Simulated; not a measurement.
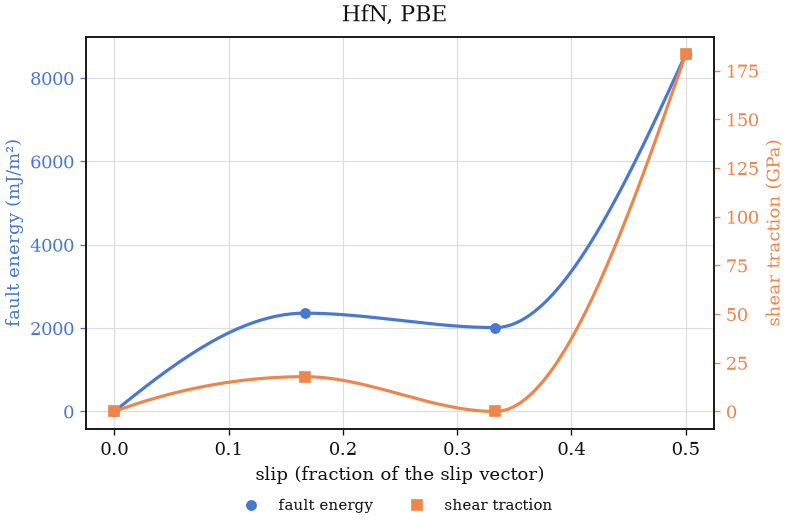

The figure shows the fault energy and shear traction against slip for HfN, space group Fm-3m (No. 225).

Cell as given: a = 3.216 Å, b = 3.216 Å, c = 7.877 Å, α = 90.00°, β = 90.00°, γ = 60.00°; 6 atoms.

How it was computed, with an electronic-structure code: rigid slide of a crystal across a plane by tilting cell vector c, one fault a cell, unrelaxed, by plane-wave density functional theory with PAW datasets, free energies less that of the undisturbed cell; scalar-relativistic. Level: PBE, no spin polarisation.

```csv
setting,value
wave cutoff,420 eV
k mesh,21×21×8
occupations,Gaussian
smearing width,0.15 eV
k shift,"(0, 0, 0) (mesh steps)"
start,relaxed
height of the cut,0 (fraction of cell vector c)
slip vector,"(1, 1) (multiples of cell vectors a and b)"
```

Give the values behind the plot as a table.

```tsv
slip (fraction of the slip vector)	fault energy (mJ/m²)	shear traction (GPa)
0.0000	0.0	0
0.1667	2359.0	18
0.3333	2013.1	0
0.5000	8569.0	183
```

Note: atoms far too close at some points of the scan; no spin polarisation, a magnetic state may lie lower.

Cost: 4 of the runs behind this (PBE single point; inputs of 6 atoms) took 51 s to 3.4 min of wall time each, on 2 threads of Intel Xeon Platinum 8488C (Sapphire Rapids). The hosts were shared with other jobs. The program was a development build.
